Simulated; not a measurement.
Given this structure:

```
CELL_PARAMETERS angstrom
2.45587 0.00000 0.00000
-1.22793 2.12684 0.00000
0.00000 0.00000 29.67016
ATOMIC_POSITIONS crystal
C 0.66667 0.33333 0.63121
C 0.66667 0.33333 0.13121
C 0.66667 0.33333 0.36879
C 0.66667 0.33333 0.86879
C 0.00000 0.00000 0.25001
C 0.33333 0.66667 0.86879
C 0.00000 0.00000 0.75001
C 0.66667 0.33333 0.25001
C 0.33333 0.66667 0.36879
C 0.33333 0.66667 0.75001
C 0.33333 0.66667 0.13121
C 0.33333 0.66667 0.63121
```

Q: Say what kind of structure these coordinates give.

A: The element is carbon. The cell holds twelve atoms. Around each C lie three C in a trigonal planar arrangement at 1.42 Å. The contacts within bonding distance build C layers parallel to (001).

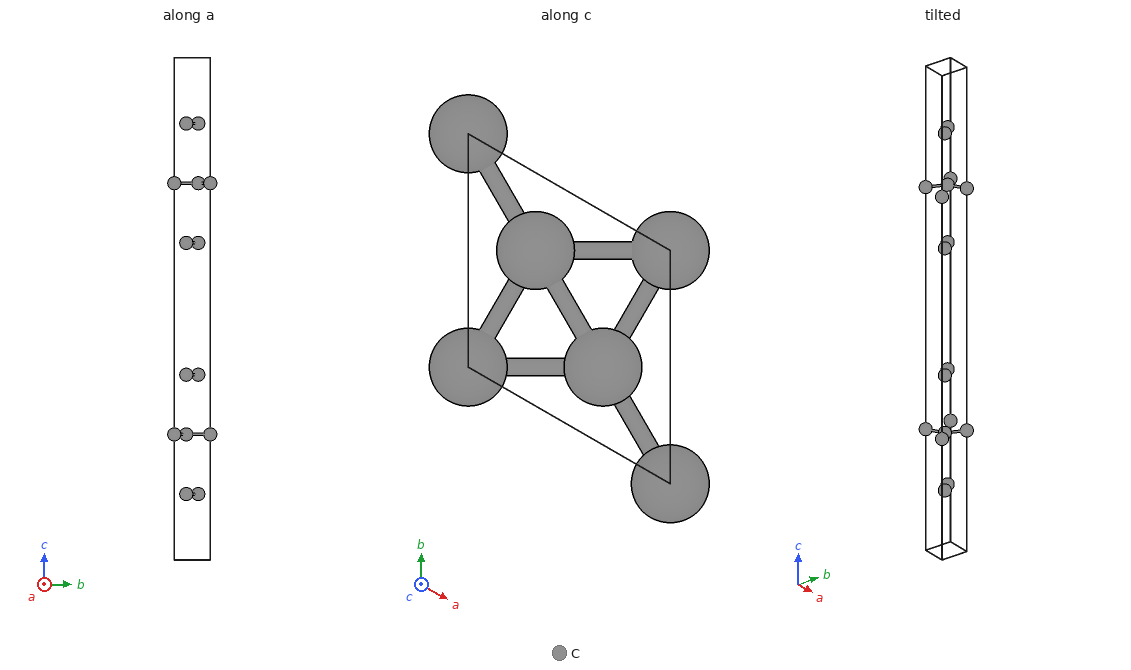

A ball-and-stick rendering, viewed along the a axis, along the c axis and slightly off an axis. The parallelepiped is the simulation cell.

The starting point was a structure listed in the Materials Project. What is shown is the relaxed result from DFT r2SCAN, scalar-relativistic, plane waves, PAW.

Run time: the r2SCAN cell relaxation behind this (12 atoms in its input) took 11 min (wall time) on one thread (processor not recorded). The program was a development build.
